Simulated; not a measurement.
System: LaSi.

Space group Cmcm. The cell comes from a database of computed structures, not from a measurement.

```
La Si
1.0
     4.60492    0.00000    0.00000
     0.00000   13.45159    0.00000
     0.00000    0.00000    6.64603
La Si
8 8
Direct
  0.50000 0.22502 0.25000
  0.00000 0.72502 0.25000
  0.00000 0.27498 0.75000
  0.50000 0.77498 0.75000
  0.00000 0.44852 0.25000
  0.50000 0.94852 0.25000
  0.50000 0.05148 0.75000
  0.00000 0.55148 0.75000
  0.50000 0.40868 0.93613
  0.00000 0.90868 0.93613
  0.00000 0.09132 0.06387
  0.50000 0.59132 0.06387
  0.00000 0.09132 0.43613
  0.50000 0.59132 0.43613
  0.50000 0.40868 0.56387
  0.00000 0.90868 0.56387
```

Theory: DFT PBE, scalar-relativistic, plane waves, PAW.

Q: What makes up the frontier states of this crystal?

A: The calculation finds no gap at the Fermi level. The states at the Fermi level: La 5d (70 %) and Si 3p (15 %) by Löwdin projection on a minimal orbital set; in space La about 65 % and Si about 35 %.

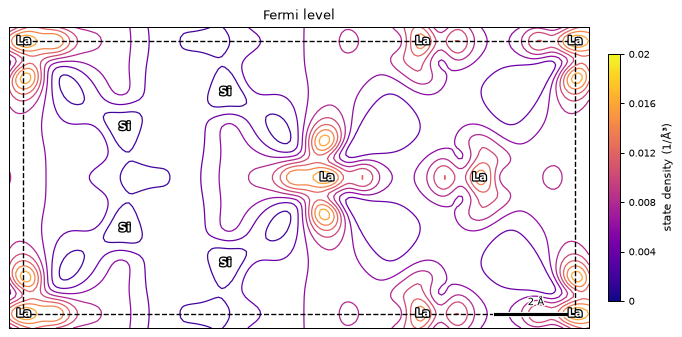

Computed densities of these states (window −0.25 to +0.25 eV about the Fermi level) on the (100) plane of the conventional cell.

In a PAW calculation such maps are meaningful between the atoms, not at the nuclei.

Time and hardware: of two timed runs behind this (inputs of 8 atoms), the shorter took 32 s of wall time and the longer 63 s, on 2 threads of Intel Xeon at 2.7 GHz. Launch command: `dft run input.yaml --threads 2 --pin off --max-ram 4096MiB --backend cpu --events-out ev --progress --plain --runs-dir out`. The hosts were shared, so the times are rough. The program was a development build.
